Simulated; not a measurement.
LuBi₂ClO₄ (space group P4/mmm, No. 123). Coordinates: coordinates from a relaxation with DFT, PBE-D3(BJ), plane waves, PAW.

```cif
data_structure
_symmetry_space_group_name_H-M 'P4/mmm'
_symmetry_Int_Tables_number 123
_cell_length_a 3.8427
_cell_length_b 3.8427
_cell_length_c 8.8481
_cell_angle_alpha 90.000
_cell_angle_beta 90.000
_cell_angle_gamma 90.000
_cell_volume 130.66
loop_
_atom_site_label
_atom_site_type_symbol
_atom_site_symmetry_multiplicity
_atom_site_Wyckoff_symbol
_atom_site_fract_x
_atom_site_fract_y
_atom_site_fract_z
_atom_site_occupancy
Lu1 Lu 1 a 0.00000 0.00000 0.00000 1
Bi1 Bi 2 h 0.50000 0.50000 0.71927 1
Cl1 Cl 1 b 0.00000 0.00000 0.50000 1
O1 O 4 i 0.50000 0.00000 0.84777 1
```

Bonds are taken as Bi–Cl below 3.8 Å and Bi–O below 2.5 Å; Lu is left out of the net, as the electropositive filling of the structure; no other contact counts. Atoms with one bond or none are removed and atoms with two bonds are replaced by edges, until no such atom is left.

Derive the underlying net.

The result is a binodal (8,8)-connected, two-periodic (layers) net: Cl is an 8-connected node; Bi is an 8-connected node, in the ratio 1:2. O becomes part of the edges. The layers lie parallel to (001).

```json
{"node": "Cl", "links": "8", "point symbol": "3^8.4^16.5^4", "coordination sequence": "8 24 36 48"}
{"node": "Bi", "links": "8", "point symbol": "3^8.4^10.5^8.6^2", "coordination sequence": "8 25 36 48"}
```

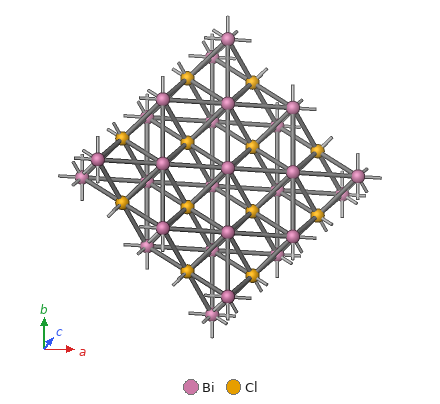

Nodes are coloured by element. One layer is drawn. Short stubs are edges that leave the cut-out.

Run time: the PBE-D3(BJ) relaxation behind this (8 atoms in its input) took 29 s of wall time on 2 threads of AMD EPYC 7R13 (Zen 3), with a peak memory of 0.75 GiB. Command: `dft run input.yaml --threads 2 --pin off --max-ram 20275MiB --backend cpu --events-out ev --progress --plain --runs-dir out`. The host was shared, and the program was a development build.
